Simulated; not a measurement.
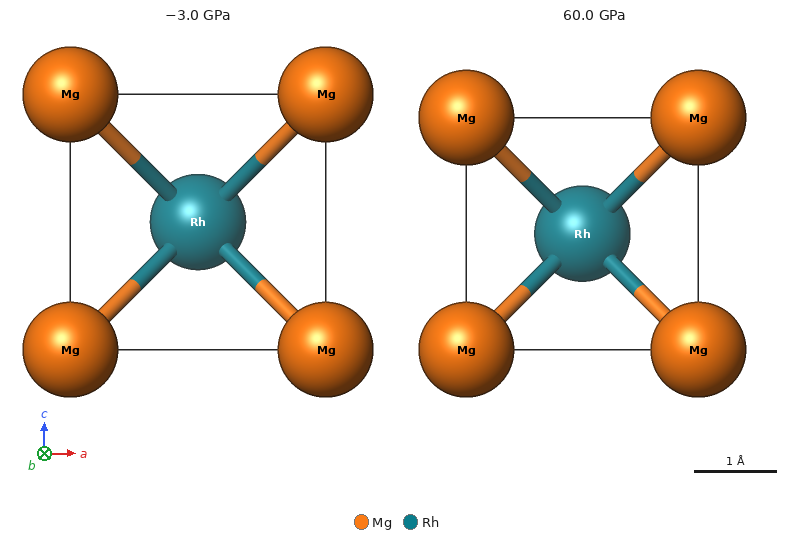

A crystal of MgRh (set up in Pm-3m), relaxed (cell and atoms) at several target pressures. The picture shows the first and the last member. Style: ball-and-stick. Shown: the cell of the calculation, along the b axis.

Computed with an electronic-structure code: DFT r2SCAN, scalar-relativistic, plane waves, PAW. (plane-wave cutoff 500 eV; k-point mesh 14 × 14 × 14; occupations gaussian; smearing width 0.1 eV; no spin polarisation; cell and atoms relaxed; force threshold 0.008 eV/Å)

```tsv
pressure (GPa)	volume (Å³/atom)	a (Å)
−3.0	15.120	3.116
0.0	14.757	3.090
3.0	14.430	3.067
8.0	?	?
15.0	13.423	2.994
30.0	12.533	2.927
60.0	11.357	2.832
```

### Estimate the missing row from the others, and compare with the calculation.

Murnaghan's form V = V₀(1 + B′P/B₀)^(−1/B′), with V₀ = 14.757 Å³ from the row at zero pressure, fits the other rows with B₀ = 130 GPa and B′ = 3.98 (largest miss 0.005 Å³). At 8.0 GPa it gives 14.757 × (1 + 3.98 × 8.0/130)^(−1/3.98) = 13.967 Å³ per atom. The calculation gives 13.964 Å³/atom (a = 3.034 Å). The estimate is 0.003 Å³/atom too high. From the first member to the last: Rh–Rh 3.116 → 2.832 Å, Mg–Rh 2.698 → 2.453 Å.

The whole series:

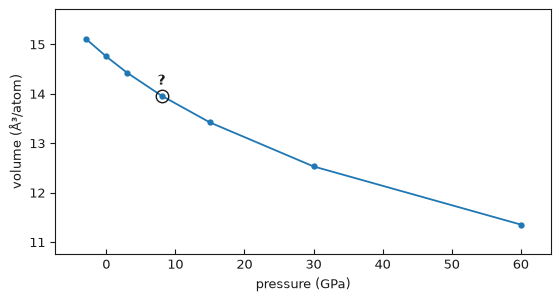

Whether another phase lies lower wasn't checked.

Cost: 7 of the runs behind this (inputs of 2 atoms) took 22 to 33 s of wall time each (median 28 s), on one thread of Arm Neoverse V1. Among them: r2SCAN cell relaxation, 33 s. Launch command: `dft run input.yaml --threads 1 --pin off --max-ram 2560MiB --backend cpu --events-out ev --progress --plain --runs-dir out`. The hosts were shared with other jobs. The program was a development build.
